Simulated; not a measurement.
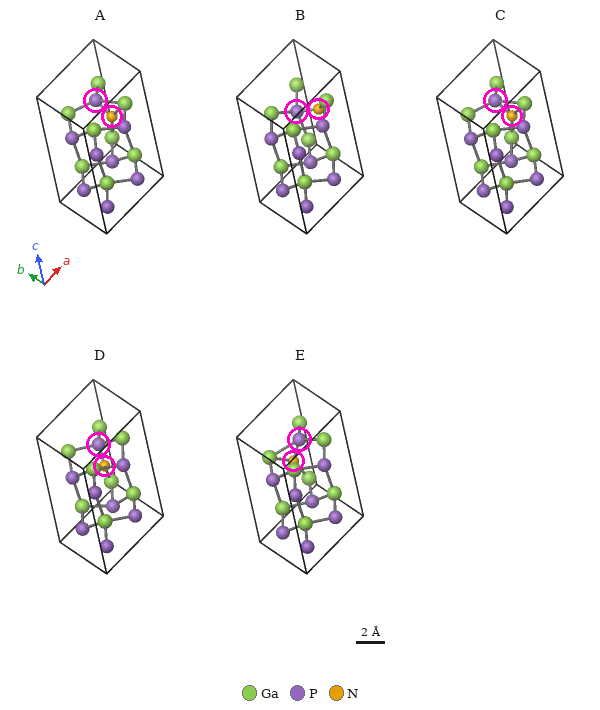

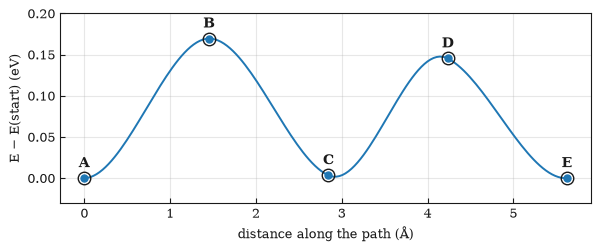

A search for the minimum-energy path of a defect cell of composition Ga₈P₈N (17 atoms in the cell) by the nudged elastic band. Images are numbered from 0 (start) to 4 (end). Frames A to E are images 0, 1, 2, 3, 4. The picture is a ball-and-stick view of the reduced simulation cell (origin moved), seen slightly off an axis. The atoms that move most are ringed. Lengths and directions refer to the drawn axes. Bonds to atoms that aren't drawn are left out.

These are results of an electronic-structure code, DFT PBE, scalar-relativistic, plane waves, PAW, not measurements. Settings: plane-wave cutoff 420 eV; k-point mesh 2 × 2 × 2; Gaussian smearing 0.02 eV; 3 movable images; climbing image.

### Read off the barrier and say what moves.

The path has more than one stage, and so few images may leave a stage unresolved. The N atom travels furthest, 1.38 Å from end to end, along [−1 1 0], on a path that bends up to 0.62 Å away from the straight line. At the highest image its nearest neighbour (P) is 1.62 Å away, against 1.64 Å at the start, and the surrounding atoms stand up to 1.01 Å off the mean of their end positions. The two ends have the same energy, and the highest point, image 1, lies 0.170 eV above the start. The profile has 2 maxima (images 1, 3) with a dip at image 2 (0.003 eV), so the process runs in steps. The band converged in 39 iterations. The largest component of the band force went from 8 to 0.017 eV/Å. The climbing image converged on the top of the path. Its curvatures weren't checked.

Limits of the set-up: the cell has an odd number of electrons but was run without spin polarisation; the k-point mesh may be coarse for a cell with partly filled bands; the periodic images lie only 7.8 Å apart, so the values are limited by the cell's size.

The run took 14 min on 4 threads of Arm Neoverse V1, on a shared host, peak memory 1.7 GiB.
